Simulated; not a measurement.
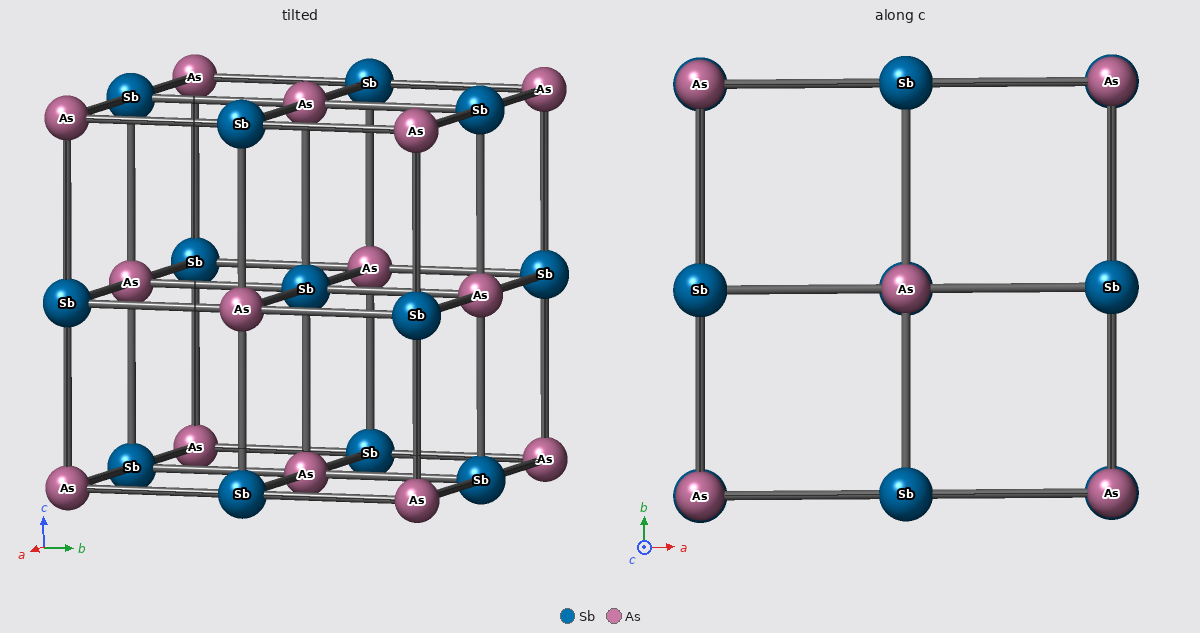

We look at a ball-and-stick model of the crystal slightly off an axis and along the c axis. The drawn cell (a repeat of the simulation cell) is drawn as a box.

Sticks mark As–Sb up to 3.35 Å (cut-off distances).

### What composition does the cell have?

SbAs. The cell holds 4 Sb, 4 As, counting shared atoms by their share.

### Give the coordination environment of Sb.

Each Sb has six As in an octahedral arrangement.

### Describe the connectivity.

The bonds build a three-dimensional framework.

### From which higher-symmetry structure does this one deviate slightly?

Strictly the space group is R-3m (No. 166, within 0.01 Å). It is a distorted form of a face-centred cubic structure, space group Fm-3m (No. 225) within 0.25 Å: rock salt (NaCl type).

Origin of the cell: a structure based on an entry of the Crystallography Open Database. The cell was then strained or its atoms displaced on purpose. It was relaxed at fixed volume with the program, DFT PBEsol, scalar-relativistic, plane waves, PAW.

The PBEsol fixed-volume relaxation behind this (2 atoms in its input) took 6.5 s of wall time on 4 threads (processor not recorded). The program was a development build.
